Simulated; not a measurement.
**C32H: nudged elastic band (part 1 of 5)**

C32H (defect cell, 33 atoms in the cell), computed with DFT PBE+D3(BJ), scalar-relativistic, plane waves, PAW, spin-polarised.

The structure derives from a Materials Project entry. It belongs to a series of runs on one base structure; here: climbing-image band for the jump of H by 1.52 A.

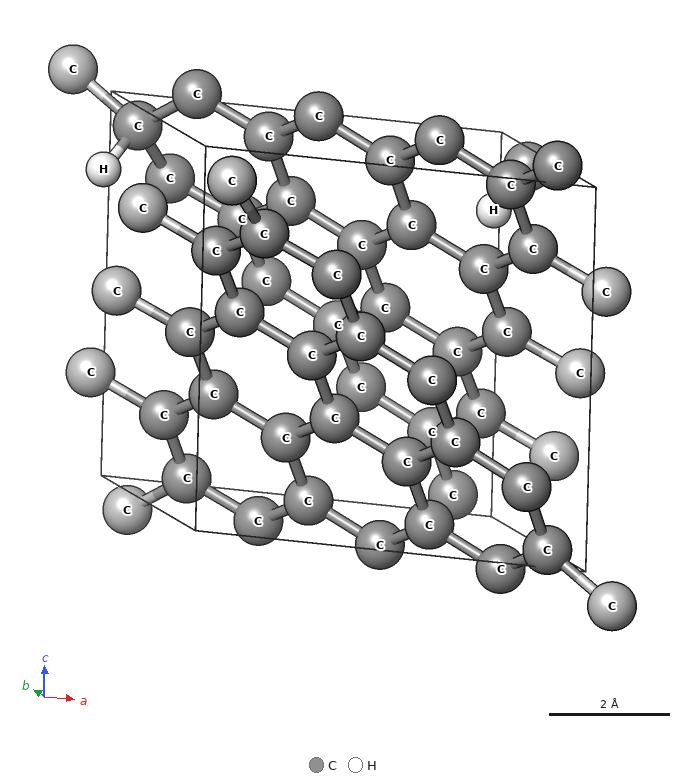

**Figure 1.** The input geometry (ball-and-stick view of the cell of the calculation, seen slightly off an axis; neighbours outside the cell are drawn fainter). Near neighbours in the crystal (not all of them lie inside the picture): C has 3 C at 1.40 to 1.49 Å; C has 3 C at 1.49 Å and 1 H at 1.12 Å; H has 1 C at 1.12 Å.

Input file:
```yaml
crystal:
  lattice:
    - [5.6709571555, 0.0, -3.4026574436]
    - [-2.867743478, -4.9298468454, -3.3594911955]
    - [-2.867743478, 4.9298468454, -3.3594911955]
  atoms:
    - { symbol: C, position: [0.419929808, 0.0449821897, 0.5438520137], spin: 0.02 }
    - { symbol: C, position: [0.6629032422, 0.7885123005, 0.5377167952], spin: 0.07 }
    - { symbol: C, position: [0.9137273808, 0.5378246209, 0.5377919405], spin: 0.07 }
    - { symbol: C, position: [0.4202314034, 0.2949236138, 0.2948760914], spin: 0.05 }
    - { symbol: C, position: [0.1702025795, 0.2947475677, 0.5438250073], spin: 0.02 }
    - { symbol: C, position: [0.6693601342, 0.0451351469, 0.2948696869], spin: 0.02 }
    - { symbol: C, position: [0.9144575501, 0.789230585, 0.2894330305], spin: 0.08 }
    - { symbol: C, position: [0.4199254627, 0.5439100592, 0.0449550658], spin: 0.02 }
    - { symbol: C, position: [0.1702219703, 0.5438939114, 0.2947362109], spin: 0.02 }
    - { symbol: C, position: [0.6693501131, 0.2948758378, 0.0450895916], spin: 0.02 }
    - { symbol: C, position: [0.9105093997, 0.0412122814, 0.0412006683], spin: 0.12 }
    - { symbol: C, position: [0.4143110739, 0.7889575541, 0.7889271959], spin: 0.08 }
    - { symbol: C, position: [0.1660690721, 0.7849299418, 0.0408936551], spin: 0.11 }
    - { symbol: C, position: [0.6628547996, 0.5377002032, 0.7884566799], spin: 0.07 }
    - { symbol: C, position: [0.9144126961, 0.289415398, 0.7891552577], spin: 0.08 }
    - { symbol: C, position: [0.1660356246, 0.0408741704, 0.7848343812], spin: 0.11 }
    - { symbol: C, position: [0.5847720904, 0.9597887385, 0.4595328486], spin: -0.02 }
    - { symbol: C, position: [0.8296705729, 0.7045122122, 0.453289144], spin: -0.02 }
    - { symbol: C, position: [0.0849669516, 0.4596079077, 0.4595731457], spin: -0.02 }
    - { symbol: C, position: [0.5870172379, 0.2121542183, 0.212117806], spin: -0.02 }
    - { symbol: C, position: [0.3372546868, 0.211998268, 0.4614486005], spin: -0.02 }
    - { symbol: C, position: [0.8332175279, 0.9597787852, 0.2084515372], spin: -0.02 }
    - { symbol: C, position: [0.0848077079, 0.7077159886, 0.2082912591], spin: -0.02 }
    - { symbol: C, position: [0.5847260788, 0.4595212433, 0.9597367926], spin: -0.02 }
    - { symbol: C, position: [0.3372695464, 0.4615231167, 0.2119764606], spin: -0.02 }
    - { symbol: C, position: [0.8332140228, 0.2084607506, 0.9597378887], spin: -0.02 }
    - { symbol: C, position: [0.0515942511, 0.9265196467, 0.9265048353] }
    - { symbol: C, position: [0.5782771295, 0.7043475275, 0.7043279035], spin: -0.02 }
    - { symbol: C, position: [0.3333810236, 0.7076934204, 0.9595000499], spin: -0.02 }
    - { symbol: C, position: [0.8296450892, 0.4533027726, 0.7044673121], spin: -0.02 }
    - { symbol: C, position: [0.084766857, 0.2082820457, 0.7076315224], spin: -0.02 }
    - { symbol: C, position: [0.3333615028, 0.9595016241, 0.7076141113], spin: -0.02 }
    - { symbol: H, position: [0.9402710702, 0.8163086415, 0.8163523459], spin: 0.08 }
basis:
  ecutwfc: 420
  xc_grid: 2
kpoints:
  mp_grid: { grid: [2, 2, 2], shift: [0.5, 0.5, 0.5] }
hamiltonian:
  xc: pbe
  dispersion: d3bj
scf:
  occupations: { method: gaussian, width: 0.02 }
output:
  forces: true
magnetization:
  spin_polarized: true
neb:
  images: 5
  f_tol: 0.05
  max_iterations: 70
  order_check: false
  final_atoms:
    - { symbol: C, position: [0.4152739212, 0.0404787567, 0.5402632074] }
    - { symbol: C, position: [0.6666189764, 0.7923065796, 0.5404999501] }
    - { symbol: C, position: [0.9484057489, 0.5734803533, 0.5734951647] }
    - { symbol: C, position: [0.4129827621, 0.2878457817, 0.287882194] }
    - { symbol: C, position: [0.1667859772, 0.2915392494, 0.5402621113] }
    - { symbol: C, position: [0.6627304536, 0.0384768833, 0.2880235394] }
    - { symbol: C, position: [0.9151922921, 0.7922840114, 0.2917087409] }
    - { symbol: C, position: [0.4152279096, 0.5402112615, 0.0404671514] }
    - { symbol: C, position: [0.1667824721, 0.5402212148, 0.2915484628] }
    - { symbol: C, position: [0.6627453132, 0.288001732, 0.0385513995] }
    - { symbol: C, position: [0.9150330484, 0.0403920923, 0.0404268543] }
    - { symbol: C, position: [0.4217228705, 0.7956524725, 0.7956720965] }
    - { symbol: C, position: [0.1703294271, 0.7954877878, 0.046710856] }
    - { symbol: C, position: [0.6666384972, 0.5404983759, 0.7923858887] }
    - { symbol: C, position: [0.915233143, 0.2917179543, 0.7923684776] }
    - { symbol: C, position: [0.1703549108, 0.0466972274, 0.7955326879] }
    - { symbol: C, position: [0.5800745373, 0.9560899408, 0.4550449342] }
    - { symbol: C, position: [0.8339309279, 0.7150700582, 0.4591063449] }
    - { symbol: C, position: [0.0894906003, 0.4587877186, 0.4587993317] }
    - { symbol: C, position: [0.5797685966, 0.2050763862, 0.2051239086] }
    - { symbol: C, position: [0.3306498869, 0.2051241622, 0.4549104084] }
    - { symbol: C, position: [0.8297780297, 0.9561060886, 0.2052637891] }
    - { symbol: C, position: [0.0855424499, 0.710769415, 0.2105669695] }
    - { symbol: C, position: [0.580070192, 0.4550178103, 0.9561479863] }
    - { symbol: C, position: [0.3306398658, 0.4548648531, 0.2051303131] }
    - { symbol: C, position: [0.8297974205, 0.2052524323, 0.9561749927] }
    - { symbol: C, position: [0.0862726192, 0.9621753791, 0.9622080595] }
    - { symbol: C, position: [0.5856889261, 0.7110424459, 0.7110728041] }
    - { symbol: C, position: [0.3370967578, 0.7114876995, 0.9622832048] }
    - { symbol: C, position: [0.8339643754, 0.4591258296, 0.7151656188] }
    - { symbol: C, position: [0.0855873039, 0.210584602, 0.7108447423] }
    - { symbol: C, position: [0.3371452004, 0.9622997968, 0.7115433201] }
    - { symbol: H, position: [1.0597289298, 0.6836913585, 0.6836476541] }
```

Machine: 4 threads of Intel Xeon (Granite Rapids), 12 GiB of memory available, shared host.

Run as:
```bash
dft run input.yaml --threads 4 --pin off --max-ram 10240MiB --backend cpu --events-out ev --progress --plain --runs-dir out
```

Output:
```
Warning: neb: disabling space-group detection — the band's intermediate images generally break the endpoint symmetry, so no spatial operation reduces the k-mesh or symmetrises the density, except that a semilocal band can use its path's symmetry ahead of convergence; time reversal is kept, so that k and −k are solved as one point where they differ and the mesh holds both, and exact exchange and, on two spinor components, a DFT+U term hold to it where the run has them: on two components no moment then forms, and a state that bears one, which a typed moment (crystal.atoms[].spin; refused beside efield: under a hybrid functional) reaches, can lie lower, under hf by electronvolts; crystal.symmetry.detect: false (a key that needs symmetry detection or time reversal refuses this as the deck is read) with time_reversal: false beside it drops time reversal too
Engine: dft, x86_64-unknown-linux-gnu
Pseudopotentials: kind: paw
Pseudopotential: C, paw, valence charge 4, recommended cutoff 420 eV (normal), C.paw
Pseudopotential: H, paw, valence charge 1, recommended cutoff 420 eV (normal), H.paw
Functional definition: PBE
  parameter kappa = 0.804
  parameter beta = 0.06672455060314922
  exchange = pbe_x(kappa = kappa, mu = beta*pi^2/3)
  correlation = pbe_c(beta = beta)
parallel-image band execution: 4 concurrent image workers
NEB image 0
Crystal: 33 atoms, lattice volume = 284.053 Å³
Basis set: ecut = 420 eV, 5517 PW (Γ), exchange–correlation on 90×90×90 points (8 copies of the dense FFT grid, shifted against one another)
Bands: 99, of which v1, the nominal top of the filled ones, is band 65 counted from 1 (64 counted from 0)
Symmetry: 1 space group operations
k-points: 4 of 8 (time reversal used)
Non-local potential: C, projectors of the file, l = 0: 2, l = 1: 2, l = 2: 1
Non-local potential: H, projectors of the file, l = 0: 2, l = 1: 1
PAW form: soft (Blöchl's): semilocal exchange-correlation on the pseudo side does not see the compensation charge
PAW one-centre angular grid: C, 110 points (default); XC on 64 Gauss nodes
PAW one-centre angular grid: H, 110 points (default); XC on 64 Gauss nodes
Initial density: superposition of atomic densities (chi_scale 0.1, normalization cell)
Starting moments: Σ|m| = 1.34 μB on 32 of 33 sites
Initial wavefunctions: pseudopotential atomic-orbital guess
Functional: x = pbe(κ = 0.804, μ = 0.2195149727645171), c = pbe(β = 0.06672455060314922)
SCF iter   1: F=—  HF=-8065.734150 eV  |F-HF|=—  |Δ(HF+E_count)|=         —  Δρ=6.58e-2 (↑6.48e-2 ↓6.58e-2)  dr2=4.23e1  dr2_m=1.04e-2  M=0.590 μB ∫|m|=0.800 μB  β_m=0.30  ethr=3.10e-3  ⟨swp⟩=6.0  Hψ=3460  notcnv=0  defer=86
preconditioner: auto → Resta (q_TF=auto, 2.392 Å⁻¹)  ε∞=3.3  [insulator: Δε(μ)=0.100 eV  Ē_g=16.387 eV  σ=0.020 eV  W_gap=0.72  n_scr=74 (ndim 8)  ℏωp=25.0 eV  f_vac=0.000  D(μ)=22.28/eV (n_scr^D=244)  ε∞_Penn≈3.3]
spin=Collinear: Resta preconditioning applied to the charge; magnetization (m = ρ↑ − ρ↓) channel mixes plain (no charge-response kernel on spin).
SCF iter   2: F=—  HF=-8057.525444 eV  |F-HF|=—  |Δ(HF+E_count)|=    8.21e0  Δρ=4.61e-2 (↑4.57e-2 ↓4.61e-2)  dr2=2.15e1  dr2_m=1.79e-2  M=0.924 μB ∫|m|=1.118 μB  β_m=0.30  ethr=3.10e-3  ⟨swp⟩=2.0  Hψ=1400  notcnv=0  defer=226
SCF iter   3: F=—  HF=-8048.985270 eV  |F-HF|=—  |Δ(HF+E_count)|=    8.54e0  Δρ=7.17e-3 (↑7.01e-3 ↓7.17e-3)  dr2=2.80e-1  dr2_m=1.29e-2  M=1.000 μB ∫|m|=1.213 μB  β_m=0.30  ethr=3.10e-3  ⟨swp⟩=3.0  Hψ=1179  notcnv=0  defer=226
SCF iter   4: F=—  HF=-8049.071921 eV  |F-HF|=—  |Δ(HF+E_count)|=   8.67e-2  Δρ=4.84e-3 (↑4.78e-3 ↓4.84e-3)  dr2=1.33e-1  dr2_m=8.04e-3  M=1.000 μB ∫|m|=1.258 μB  β_m=0.30  ethr=2.17e-4  ⟨swp⟩=2.0  Hψ=971  notcnv=0  defer=226
SCF iter   5: F=—  HF=-8049.166079 eV  |F-HF|=—  |Δ(HF+E_count)|=   9.42e-2  Δρ=1.80e-3 (↑1.76e-3 ↓1.80e-3)  dr2=1.40e-2  dr2_m=5.20e-3  M=1.000 μB ∫|m|=1.297 μB  β_m=1.00  ethr=1.03e-4  ⟨swp⟩=2.0  Hψ=1131  notcnv=0  defer=226
SCF iter   6: F=—  HF=-8049.174637 eV  |F-HF|=—  |Δ(HF+E_count)|=   8.56e-3  Δρ=9.61e-4 (↑8.50e-4 ↓9.61e-4)  dr2=4.39e-3  dr2_m=7.75e-4  M=1.000 μB ∫|m|=1.418 μB  β_m=1.00  ethr=1.08e-5  ⟨swp⟩=2.0  Hψ=1131  notcnv=0  defer=226
SCF iter   7: F=—  HF=-8049.179732 eV  |F-HF|=—  |Δ(HF+E_count)|=   5.10e-3  Δρ=4.25e-4 (↑4.25e-4 ↓3.64e-4)  dr2=5.55e-4  dr2_m=1.93e-4  M=1.000 μB ∫|m|=1.487 μB  β_m=1.00  ethr=3.41e-6  ⟨swp⟩=2.0  Hψ=1118  notcnv=0  defer=226
SCF iter   8: F=—  HF=-8049.180922 eV  |F-HF|=—  |Δ(HF+E_count)|=   1.19e-3  Δρ=1.75e-4 (↑1.54e-4 ↓1.75e-4)  dr2=7.87e-5  dr2_m=5.15e-5  M=1.000 μB ∫|m|=1.524 μB  β_m=0.30  ethr=4.30e-7  ⟨swp⟩=2.0  Hψ=1082  notcnv=0  defer=226
Mixer restart at iter 8: flushing history
spin-set hold released at iteration 8 (site moments contracting): the magnetisation degrees of freedom join the quasi-Newton model from the next iteration; the mixer history was flushed
SCF iter   9: F=—  HF=-8049.181040 eV  |F-HF|=—  |Δ(HF+E_count)|=   1.17e-4  Δρ=1.42e-4 (↑1.36e-4 ↓1.42e-4)  dr2=3.91e-5  dr2_m=4.02e-5  M=1.000 μB ∫|m|=1.531 μB  β_m=0.65  ethr=6.10e-8  ⟨swp⟩=2.0  Hψ=815  notcnv=0  defer=226
SCF iter  10: F=—  HF=-8049.181324 eV  |F-HF|=—  |Δ(HF+E_count)|=   2.84e-4  Δρ=6.21e-5 (↑4.09e-5 ↓6.21e-5)  dr2=1.76e-6  dr2_m=6.71e-6  M=1.000 μB ∫|m|=1.557 μB  β_m=0.80  ethr=3.03e-8  ⟨swp⟩=2.1  Hψ=1083  notcnv=0  defer=226
SCF iter  11: F=—  HF=-8049.181336 eV  |F-HF|=—  |Δ(HF+E_count)|=   1.15e-5  Δρ=3.48e-5 (↑3.48e-5 ↓1.57e-5)  dr2=1.18e-6  dr2_m=1.60e-6  M=1.000 μB ∫|m|=1.565 μB  β_m=0.89  ethr=1.36e-9  ⟨swp⟩=3.4  Hψ=1356  notcnv=0  defer=226
SCF iter  12: F=—  HF=-8049.181339 eV  |F-HF|=—  |Δ(HF+E_count)|=   3.18e-6  Δρ=8.02e-6 (↑4.29e-6 ↓8.02e-6)  dr2=1.73e-7  dr2_m=6.21e-8  M=1.000 μB ∫|m|=1.571 μB  β_m=0.83  ethr=9.17e-10  ⟨swp⟩=3.0  Hψ=1329  notcnv=0  defer=226
iter 13 did not close the SCF: its close was put off for a magnetic moment that had not settled (scf_convergence_deferred on its scf_iter line)
SCF iter  13: F=-8049.181339 eV  HF=-8049.181339 eV  |F-HF|=1.04e-8  |Δ(HF+E_count)|=   8.29e-8  Δρ=1.92e-6 (↑1.92e-6 ↓1.48e-6)  dr2=9.67e-9  dr2_m=3.80e-9  M=1.000 μB ∫|m|=1.572 μB  β_m=0.92  ethr=7.75e-11  ⟨swp⟩=4.0  Hψ=2253  notcnv=0
iter 14 did not close the SCF: its close was put off for a magnetic moment that had not settled (scf_convergence_deferred on its scf_iter line)
SCF iter  14: F=-8049.181339 eV  HF=-8049.181339 eV  |F-HF|=6.14e-10  |Δ(HF+E_count)|=   1.46e-8  Δρ=4.99e-7 (↑3.99e-7 ↓4.99e-7)  dr2=1.02e-9  dr2_m=2.99e-10  M=1.000 μB ∫|m|=1.573 μB  β_m=0.96  ethr=7.50e-12  ⟨swp⟩=1.0  Hψ=1906  notcnv=0
SCF iter  15: F=-8049.181339 eV  HF=-8049.181339 eV  |F-HF|=1.13e-10  |Δ(HF+E_count)|=   1.17e-9  Δρ=2.03e-7 (↑2.03e-7 ↓9.14e-8)  dr2=2.08e-10  dr2_m=2.05e-11  M=1.000 μB ∫|m|=1.573 μB  ethr=1.00e-12  ⟨swp⟩=1.0  Hψ=1906  notcnv=0
SCF 1 converged in 15 iterations: F = -8049.181339 eV  dr2 = 2.08e-10
  greatest PAW one-centre occupation: 0.676 electrons in one spin orbital (limit 2), on the C atom at site 10 (counted from 0), in its partial waves of l = 0
NSCF: frozen V_eff on 4 k-points
NEB image 6
```
